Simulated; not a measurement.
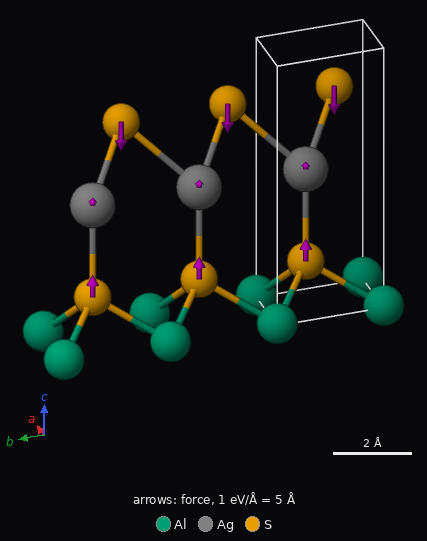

Starting geometry of solid AlAgS₂ (built on the measured structure type) with the computed forces as purple arrows. Style: ball-and-stick. Shown: the cell of the calculation, repeated 1 × 3 × 1 with one cell outlined, from a free direction.

Level of theory: DFT, PBEsol, plane waves, PAW. Set-up: plane-wave cutoff 420 eV; k-point mesh 12 × 12 × 4; occupations fermi dirac; smearing width 0.02 eV; no spin polarisation; cell and atoms relaxed; force threshold 0.005 eV/Å.

Question: Is this structure relaxed? If not, where do the atoms go?

Answer: It isn't relaxed: the largest force vector, on an S atom, is 0.16 eV/Å. The atoms end up moving mostly along the starting forces (cosine between the two patterns 0.97). The atom that moves furthest relative to the cell is an S atom (0.031 Å along −c). Largest moves by element: S 0.031 Å, Ag 0.016 Å, Al 0.002 Å. The volume changes by −4.4 %, with a = b 3.542 → 3.496 Å (−1.3 %), c 6.879 → 6.754 Å (−1.8 %). Among the contacts that change: Ag–S 2.720 → 2.648 Å, Ag–S 2.435 → 2.389 Å, Al–S 2.394 → 2.370 Å, Al–S 2.481 → 2.461 Å. The space group stays P3m1 (No. 156). After 4 accepted moves (5 points after the start) the energy has fallen by 42.1 meV per cell of the calculation. The largest force component goes from 0.16 to 0.0016 eV/Å. The pressure goes from −3.46 to 0.00 GPa. At 1 point the geometry stayed and the basis and grid were re-selected for the new cell (energy shift of 0.5 meV per cell of the calculation at most each time). The run took of the order of 40 core-seconds on a shared host.
